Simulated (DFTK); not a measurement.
# Si (I4_1/amd) in DFTK: reference runs

Reference runs on Si: the cell as given and a disturbed copy.

Program: DFTK 0.8.2. These are calculated values, not measurements. Logs are shortened: lines on timing, memory, paths and dates and some standing lists are left out, and cuts for length are marked.

## (1) The crystal as given

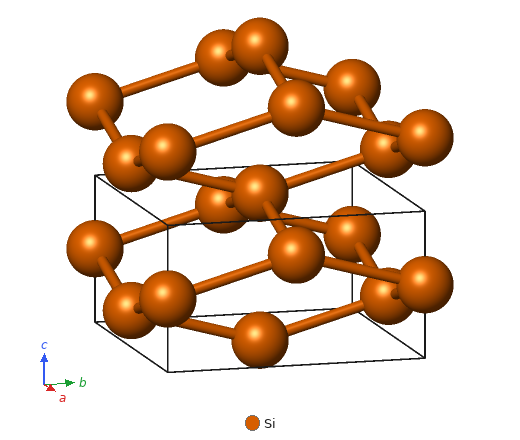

The structure, seen slightly off an axis (silicon orange).

This isn't the form of Si at room conditions, which is diamond.

## (2) Single point, PBE

File run.jl:

```julia
using DFTK
using PseudoPotentialData
using Unitful, UnitfulAtomic
using LinearAlgebra, Printf
include("save.jl")
disable_threading()

# lattice vectors are the columns
lattice = austrip(1u"Å") * [ -2.3713723045   2.3713723045   2.3713723045;
             2.3713723045  -2.3713723045   2.3713723045;
             1.3292653899   1.3292653899  -1.3292653899]
symbols   = [:Si, :Si]
positions = [[0.5, 0.5, 0.0],
             [0.25, 0.75, 0.5]]
pseudopotentials = PseudoFamily("dojo.nc.sr.pbe.v0_4_1.standard.upf")
elements = Dict(s => ElementPsp(s, pseudopotentials) for s in unique(symbols))
atoms    = [elements[s] for s in symbols]

build_model(lattice, positions; symmetries=true) =
    model_DFT(lattice, atoms, positions;
              functionals=PBE(),
              temperature=austrip(0.05u"eV"),
              smearing=Smearing.FermiDirac(),
              symmetries)
Ecut  = 24.0  # hartree
kgrid = [11, 11, 11]
tol   = 1e-6
to_GPa = ustrip(uconvert(u"GPa", 1u"hartree/bohr^3"))

model = build_model(lattice, positions)
basis = PlaneWaveBasis(model; Ecut, kgrid)
display(basis)
scfres = self_consistent_field(basis;
                               tol,
                               nbandsalg=AdaptiveBands(model; n_bands_converge=9))
display(scfres.energies)
@printf "Fermi level: %.6f eV\n" ustrip(auconvert(u"eV", something(scfres.εF, NaN)))
forces = compute_forces_cart(scfres)
println("Forces (eV/Å)")
for (s, f) in zip(symbols, forces)
    @printf "%-3s %12.6f %12.6f %12.6f\n" s ustrip.(auconvert.(u"eV/Å", f))...
end
stress = compute_stresses_cart(scfres)
println("Stress (GPa)")
display(round.(stress * to_GPa; digits=4))
println("Levels at the first k-point (eV): ", round.(ustrip.(auconvert.(u"eV", scfres.eigenvalues[1][1:scfres.n_bands_converge])); digits=4))
save_scf!(scfres; forces, stress)
```

Potentials or basis: dojo.nc.sr.pbe.v0_4_1.standard.upf (PBE).

On the command line:

```console
$ julia --threads=1 run.jl  # save.jl only writes the numbers to a file and isn't shown; printed stress counts tension as positive; times include loading and compiling
```

What it wrote:

```text
PlaneWaveBasis discretization:

    Ecut                 : 24.0 Ha
    fft_size             : (40, 40, 40), 64000 total points
    kgrid                : MonkhorstPack([11, 11, 11])
    num.   red. kpoints  : 1331
    num. irred. kpoints  : 126

    Discretized Model(gga_x_pbe+gga_c_pbe, 3D):
        lattice (in Bohr)    : [-4.48124  , 4.48124   , 4.48124   ]
                               [4.48124   , -4.48124  , 4.48124   ]
                               [2.51195   , 2.51195   , -2.51195  ]
        unit cell volume     : 201.78 Bohr³

        atoms                : Si₂
        pseudopot. family    : PseudoFamily("dojo.nc.sr.pbe.v0_4_1.standard.upf")

        num. electrons       : 8
        spin polarization    : none
        temperature          : 0.0018375 Ha
        smearing             : DFTK.Smearing.FermiDirac()

        terms                : Kinetic()
                               AtomicLocal()
                               AtomicNonlocal()
                               Ewald(nothing)
                               PspCorrection()
                               Hartree()
                               Xc(gga_x_pbe, gga_c_pbe)
                               Entropy()
n     Energy            log10(ΔE)   log10(Δρ)   Diag   Δtime
---   ---------------   ---------   ---------   ----   ------
  1   -8.440264985584                   -1.21    5.1    7.76s
  2   -8.440709476352       -3.35       -1.59    1.0    4.79s
  3   -8.440768529472       -4.23       -3.04    1.8    4.76s
  4   -8.440776447780       -5.10       -3.59    4.2    7.33s
  5   -8.440776460713       -7.89       -3.93    1.7    4.55s
  6   -8.440776462701       -8.70       -4.99    1.4    4.36s
  7   -8.440776462858       -9.80       -5.73    3.4    6.39s
  8   -8.440776462860      -11.68       -6.52    2.3    5.24s
Energy breakdown (in Ha):
    Kinetic             3.1380317
    AtomicLocal         -0.5816576
    AtomicNonlocal      1.1330020
    Ewald               -9.8220918
    PspCorrection       0.7408813
    Hartree             0.0851670
    Xc                  -3.1338587
    Entropy             -0.0002502

    total               -8.440776462860
Fermi level: 7.429047 eV
Forces (eV/Å)
Si     -0.000000    -0.000000    -0.000000
Si      0.000000     0.000000     0.000000
Stress (GPa)
3×3 StaticArraysCore.SMatrix{3, 3, Float64, 9} with indices SOneTo(3)×SOneTo(3):
 -3.7868   0.0      0.0
  0.0     -3.7868   0.0
  0.0      0.0     -2.0198
Levels at the first k-point (eV): [-6.4858, 4.9767, 4.9767, 5.6752, 8.9825, 14.9508, 16.5425, 16.5592, 16.5592]
```

Run time: 98 s. Hardware: 1 thread of Intel Xeon 6975P-C (Granite Rapids), shared host; peak memory 1.9 GiB.

Results:

```yaml
Free_energy: -229.6852 eV
Pressure: 3.2 GPa
Band_gap_on_the_k_mesh: none (metal or under the smearing width)
```

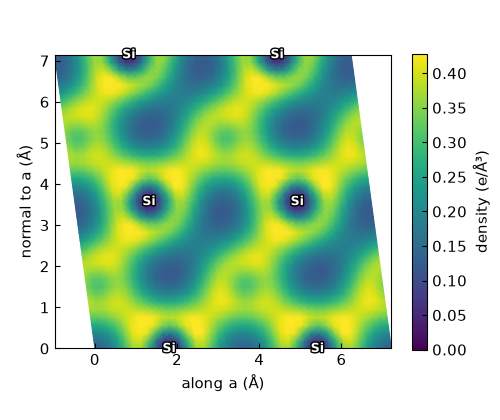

Electron density as the program wrote it (valence pseudo-density) in the ac plane at y = 0.500 (fractional), which holds Si.

## (3) Single point, PBE (atoms moved at random, drawn with an rms of 0.05 Å)

run.jl: that of step 2 with these lines changed.

```diff
@@ -12,4 +12,4 @@
 symbols   = [:Si, :Si]
-positions = [[0.5, 0.5, 0.0],
-             [0.25, 0.75, 0.5]]
+positions = [[0.500617, 0.504993, -0.009059],
+             [0.25566, 0.759012, 0.494937]]
 pseudopotentials = PseudoFamily("dojo.nc.sr.pbe.v0_4_1.standard.upf")
```

Potentials or basis: dojo.nc.sr.pbe.v0_4_1.standard.upf (PBE).

On the command line:

```console
$ julia --threads=1 run.jl  # save.jl only writes the numbers to a file and isn't shown; printed stress counts tension as positive; times include loading and compiling
```

What it wrote:

```text
PlaneWaveBasis discretization:

    Ecut                 : 24.0 Ha
    fft_size             : (36, 36, 36), 46656 total points
    kgrid                : MonkhorstPack([11, 11, 11])
    num.   red. kpoints  : 1331
    num. irred. kpoints  : 1331

    Discretized Model(gga_x_pbe+gga_c_pbe, 3D):
        lattice (in Bohr)    : [-4.48124  , 4.48124   , 4.48124   ]
                               [4.48124   , -4.48124  , 4.48124   ]
                               [2.51195   , 2.51195   , -2.51195  ]
        unit cell volume     : 201.78 Bohr³

        atoms                : Si₂
        pseudopot. family    : PseudoFamily("dojo.nc.sr.pbe.v0_4_1.standard.upf")

        num. electrons       : 8
        spin polarization    : none
        temperature          : 0.0018375 Ha
        smearing             : DFTK.Smearing.FermiDirac()

        terms                : Kinetic()
                               AtomicLocal()
                               AtomicNonlocal()
                               Ewald(nothing)
                               PspCorrection()
                               Hartree()
                               Xc(gga_x_pbe, gga_c_pbe)
                               Entropy()
n     Energy            log10(ΔE)   log10(Δρ)   Diag   Δtime
---   ---------------   ---------   ---------   ----   ------
  1   -8.440250327649                   -1.21    4.5    48.3s
  2   -8.440689504752       -3.36       -1.59    1.0    28.3s
  3   -8.440746831767       -4.24       -3.05    1.8    31.0s
  4   -8.440755313002       -5.07       -3.55    4.3    55.7s
  5   -8.440755329561       -7.78       -3.84    1.6    32.1s
  6   -8.440755333028       -8.46       -4.99    1.3    29.7s
  7   -8.440755333240       -9.67       -5.46    3.6    48.0s
  8   -8.440755333245      -11.34       -6.21    1.6    31.8s
Energy breakdown (in Ha):
    Kinetic             3.1381228
    AtomicLocal         -0.5819919
    AtomicNonlocal      1.1330234
    Ewald               -9.8219219
    PspCorrection       0.7408813
    Hartree             0.0852689
    Xc                  -3.1338884
    Entropy             -0.0002495

    total               -8.440755333245
Fermi level: 7.428349 eV
Forces (eV/Å)
Si      0.042001     0.068328     0.005095
Si     -0.042001    -0.068328    -0.005095
Stress (GPa)
3×3 StaticArraysCore.SMatrix{3, 3, Float64, 9} with indices SOneTo(3)×SOneTo(3):
 -3.9224   0.0182  -0.0309
  0.0182  -3.7026   0.0427
 -0.0309   0.0427  -2.0004
Levels at the first k-point (eV): [-6.4861, 4.973, 4.9803, 5.6751, 8.9816, 14.9512, 16.5301, 16.5586, 16.5731]
```

Run time: 11 min. Hardware: 1 thread of Intel Xeon 6975P-C (Granite Rapids), shared host; peak memory 6.6 GiB.

What came out:

| Item | Value |
| --- | --- |
| Free energy | -229.6847 eV |
| Pressure | 3.2 GPa |
| Largest force | 0.080 eV/Å |
| Band gap on the k mesh | none (metal or under the smearing width) |

Forces on the atoms (eV/Å):
```
Si   0.042  0.068  0.005
Si  -0.042 -0.068 -0.005
```

Stress tensor (GPa, compression positive):
```
 3.92 -0.02  0.03
-0.02  3.70 -0.04
 0.03 -0.04  2.00
```
